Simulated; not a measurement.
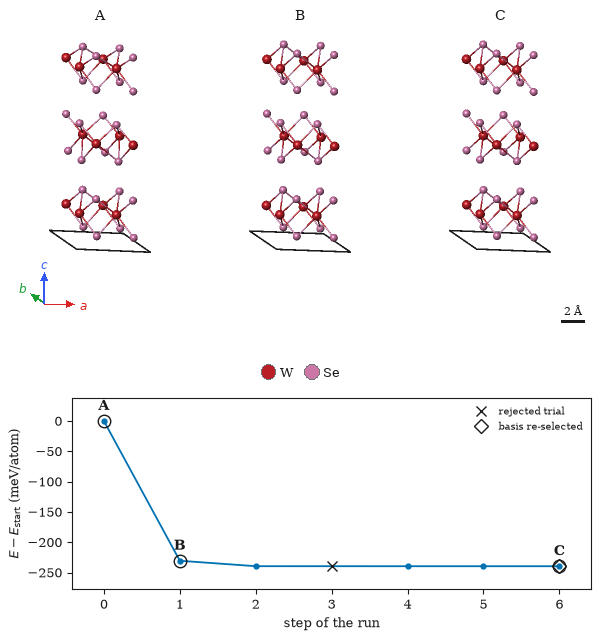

Frames of a relaxation of crystalline WSe₂ (set up in P1), marked on the history of the run. The picture is a ball-and-stick view of the 2 × 2 repeat of the cell, outlined in the plane, without the vacuum, seen slightly off an axis.

Case: all atoms moved at random, sigma 0.1 Å for each component; relaxed back.

These are results of DFT PBEsol, scalar-relativistic, plane waves, PAW, not measurements.

Input file:
```yaml
crystal:
  lattice:
    - [3.2709028621, 0.0, 0.0]
    - [-1.635451431, 2.8326849719, 0.0]
    - [0.0, 0.0, 29.1847499586]
  atoms:
    - { symbol: W, position: [0.6625770418, 0.346848388, 0.0030687072] }
    - { symbol: W, position: [0.3158492138, 0.6348276672, 0.776525466] }
    - { symbol: W, position: [0.333880426, 0.6845924898, 0.2305126925] }
    - { symbol: Se, position: [0.3287824053, 0.666322772, 0.0557847173] }
    - { symbol: Se, position: [0.6717636585, 0.3830598713, 0.8295873314] }
    - { symbol: Se, position: [0.6531217331, 0.3210565733, 0.276365433] }
    - { symbol: Se, position: [0.3868385839, 0.678377661, 0.9409405462] }
    - { symbol: Se, position: [0.6610271301, 0.3027275605, 0.7160661805] }
    - { symbol: Se, position: [0.6528264742, 0.3155203501, 0.1711489259] }
basis:
  ecutwfc: 420
kpoints:
  mp_grid: { grid: [12, 12, 1] }
hamiltonian:
  xc: pbesol
scf:
  occupations: { method: gaussian, width: 0.05 }
output:
  forces: true
  stress: true
  eigenvalues: true
  write_density: true
  write_potential: true
  elf: true
  volumetric_format: npy
relax:
  adjacent_minimum: "off"
  f_tol: 0.01
  max_steps: 80
  cell: { stress_tol: 0.1 }
```

Launched with:
```bash
dft run input.yaml --threads 2 --pin off --max-ram 5120MiB --backend cpu --events-out ev --progress --plain --runs-dir out
```

Describe the path.

Answer. After 4 accepted moves (6 points after the start) the energy has fallen by 240 meV per atom. The largest force component goes from 7.5 to 0.0022 eV/Å. The line search rejected the trial step at point 3 of the run, counted from 0. At 1 point the geometry stayed and the basis and grid were re-selected for the new cell (energy shift of less than 0.05 meV per atom at most each time). The atom that moves furthest relative to the structure's centre is Se6 (0.22 Å at 15° to the normal (+c side)). Largest moves by element: Se 0.22 Å, W 0.12 Å. In the plane the drawn cell goes a 6.542 → 6.542 Å (0.0 %), b 6.542 → 6.541 Å (0.0 %). Near-neighbour distances that change, for instance: W3–Se6 2.245 → 2.522 Å, W1–Se7 2.740 → 2.524 Å, W2–Se5 2.322 → 2.524 Å, W3–Se6 (another image) 2.353 → 2.522 Å. Among the angles between lasting bonds that change: Se6–W3–Se6 90.8° → 80.8°, W3–Se6–W3 90.7° → 80.8°, W3–Se6–W3 88.2° → 80.8°. The space group, which depends on the tolerance, stays P1 (No. 1). Cost: 3.8 min on 2 threads of AMD EPYC 9R45 96-Core Processor (Zen 5), with other jobs on the host, peak memory 1.5 GiB. Energy changes below include the shifts from bases selected anew. From step 0 to 1: Se6 moves most (0.25 Å), energy −231 meV per atom. From step 1 to 6: Se5 moves most (0.09 Å), energy −9.0 meV per atom.

```csv
step,"E − E(0), meV/atom","largest force component, eV/Å",note
0,0.00,7.4646,
1,-230.51,0.8796,
2,-239.47,0.0098,
3,-239.49,0.0174,rejected
4,-239.50,0.0031,
5,-239.51,0.0022,
6,-239.53,0.0022,"same geometry, new basis"
```

Limits of the set-up: without a dispersion correction the spacing of layers or molecules that only dispersion holds together is unreliable.
